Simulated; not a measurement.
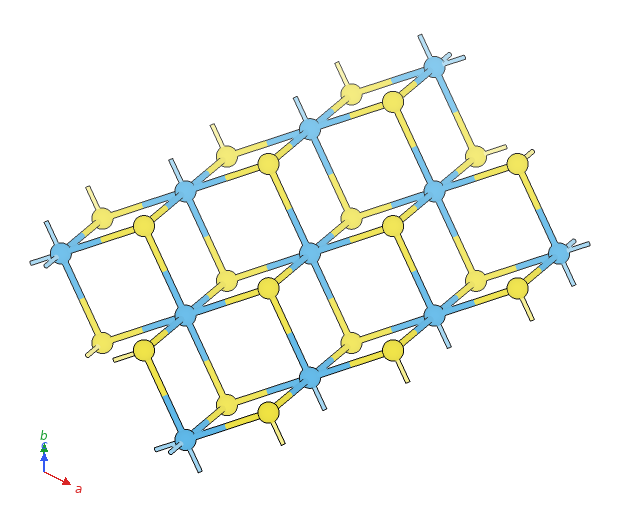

A cut-out of a periodic net derived from a crystal structure. Nodes are coloured by topological kind. One layer is drawn. Edges to nodes outside the piece are drawn as stubs.

**What net is this?**

A binodal (3,6)-connected, two-periodic (layers) net. It is the kgd net, known from the layers of CdI2 (1T type).

**Give point symbol and coordination sequence of each kind of node.**

3-connected node: 4^3, sequence 3, 12, 9, 24; 6-connected node: 4^6.6^6.8^3, sequence 6, 6, 18, 12.

The net was derived as follows. System TlBiS₂ (space group R-3m, No. 166); source of the atomic positions: a calculation's input that goes back to an entry of the Crystallography Open Database (an earlier step may have relaxed or displaced it). Bonds are taken as Bi–S below 3.2 Å; Tl is left out of the net, as the electropositive filling of the structure; no other contact counts. The graph is simplified in the usual way: terminal and isolated atoms are pruned, two-connected atoms become edges. S is a 3-connected node; Bi is a 6-connected node, in the ratio 2:1.

Time and hardware: the LDA single point behind this (4 atoms in its input) was stopped at its time limit after 51 s of wall time on one thread (processor not recorded). The command was `dft run input.yaml --threads 1 --pin off --max-ram 1228MiB --backend cpu --events-out ev --progress --plain --runs-dir out`. The program was a development build.
